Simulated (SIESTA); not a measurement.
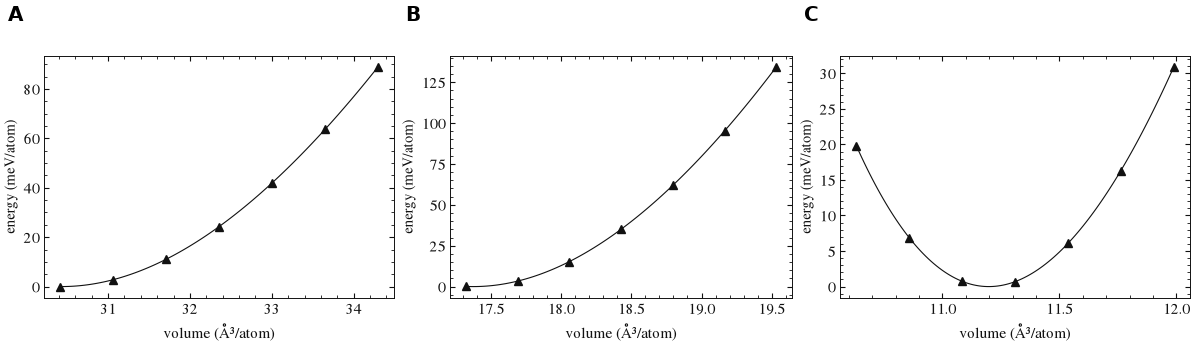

Each panel shows the energy against volume for one of these solids: GaN, P6_3mc (No. 186); HfTe₂, P-3m1 (No. 164); Nb, Im-3m (No. 229).

Calculation (SIESTA 5.4.2): DFT in numerical atomic orbitals with pseudopotentials, no spin polarisation; energies at scaled volumes of the given cell, shape and fractions fixed, counted from the fit's minimum, third-order Birch-Murnaghan fit. Level: LDA.

Question: Which panel belongs to which solid?

Answer: A is HfTe₂ (energy from 0.00 meV/atom to 88.95 meV/atom, V0 30.43 Å³/atom, B0 70.8 GPa); B is Nb (energy from 0 meV/atom to 134 meV/atom, V0 17.38 Å³/atom, B0 194 GPa); C is GaN (energy from 0.70 meV/atom to 30.90 meV/atom, V0 11.2 Å³/atom, B0 201 GPa).

For GaN, limits of the calculation: mulliken charges of long orbitals; the atomic fractions, and in a volume scan the shape, are frozen while scaling, which makes layered, chain and framework solids too stiff.

For HfTe₂, limits of the calculation: the fit and the printed pressures may not fully agree, or the minimum may lie near the end of the range; mulliken charges of long orbitals; short basis over semicore shells; the atomic fractions, and in a volume scan the shape, are frozen while scaling, which makes layered, chain and framework solids too stiff.

For Nb, limits of the calculation: the fit and the printed pressures may not fully agree, or the minimum may lie near the end of the range; mulliken charges of long orbitals.

Wall-clock times, where recorded: LDA single point (6 runs, 4 atoms), 3.6 to 5.6 min each; LDA equation of state (3 runs), 6.1 to 32 min each. They ran on one thread of various AMD EPYC, Arm Neoverse and Intel Xeon processors. The times give a sense of scale, and aren't a controlled comparison. The hosts were shared with other jobs.
